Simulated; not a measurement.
The structure in question:

```xyz
4
Lattice="4.3091 0.0000 0.0000 0.0000 4.3091 0.0000 0.0000 0.0000 6.0012" Properties=species:S:1:pos:R:3 pbc="T T T"
In    0.0000    0.0000    0.0000
As    2.1545    0.0000    1.5003
In    2.1545    2.1545    3.0006
As    0.0000    2.1545    4.5009
```

**Before looking at a picture, describe the arrangement of atoms.**

Formula: InAs. The structure has I-4m2 (No. 119) symmetry and a body-centred tetragonal lattice. Cell content 2 In, 2 As; Z = 2. The polyhedra are InAs4 tetrahedra; they share corners. Each In atom has four As in a tetrahedral arrangement at 2.63 Å around it. Each As atom has four In in a tetrahedral arrangement at 2.63 Å around it. The bonds build a three-dimensional framework.

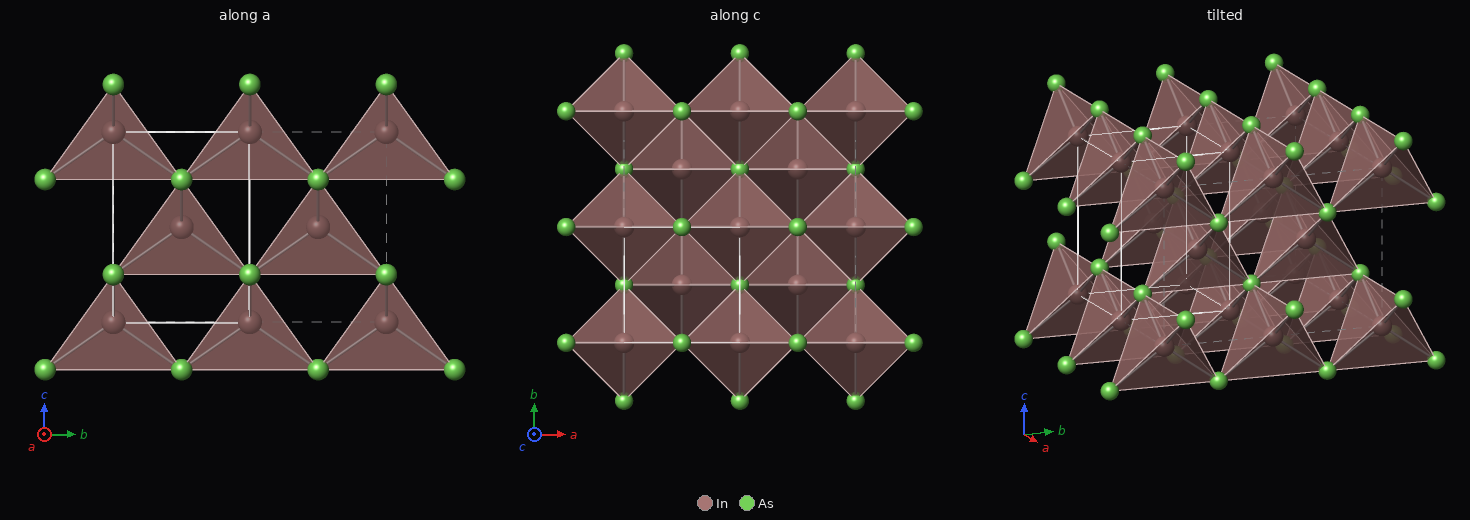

The image is a polyhedral drawing of a crystal, viewed along the a axis, along the c axis and slightly off an axis. A 2×2×1 array of cells is drawn; the conventional unit cell has the solid edges. Some atoms of the next cells are drawn as well.

The model was built from a structure as deposited in the Crystallography Open Database. The cell was then strained or its atoms displaced on purpose. The program was used for an electronic-structure calculation on it.

Cost: the PBE single point behind this (2 atoms in its input) took 14 s (wall time) on 2 threads of Intel Xeon Platinum 8375C (Ice Lake), with a peak memory of 0.67 GiB. Command: `dft run input.yaml --threads 2 --pin off --max-ram 5120MiB --backend cpu --events-out ev --progress --plain --runs-dir out`. The host was shared with other jobs. The program was a development build.
